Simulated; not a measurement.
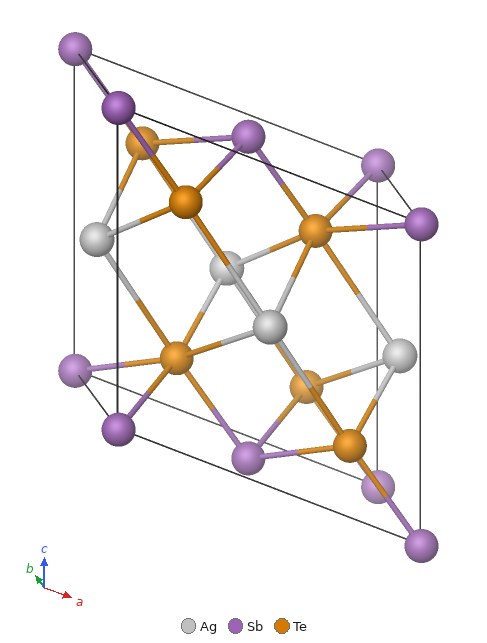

Ball-and-stick representation of a periodic structure, projected slightly off an axis. The lines enclose the conventional unit cell; boundary atoms appear with their images.

Size of the cell: a = 7.693 Å, b = 4.434 Å, c = 7.593 Å, α = 90.00°, β = 114.89°, γ = 90.00°.

Bond cut-offs: Ag–Te up to 3.66 Å, Sb–Te up to 3.60 Å (cut-off distances).

> What is the formula unit?

AgSbTe2. The cell holds 2 Ag, 2 Sb, 4 Te, counting shared atoms by their share.

> Which Bravais lattice does it have?

Base-centred monoclinic.

> What is the Hermann-Mauguin symbol of the space group?

C2 (No. 5), with Ag on 2b, Sb on 2a and Te on 4c.

> What is Te bonded to?

Each Te has three Ag and three Sb in a distorted octahedral arrangement (about 2.9 to 3.6 Å to Ag, 2.9 to 3.2 Å to Sb).

> What kind of network do the bonds form?

The bonds build a three-dimensional framework.

The initial geometry was a measured structure from the Crystallography Open Database. The cell was then strained or its atoms displaced on purpose. It was set up as input for a calculation with the program.

Time and hardware: the PBEsol single point behind this (4 atoms in its input) was stopped at its time limit after 3.9 min of wall time on one thread (processor not recorded). Command: `dft run input.yaml --threads 1 --pin off --max-ram 1331MiB --backend cpu --events-out ev --progress --plain --runs-dir out`. The program was a development build.
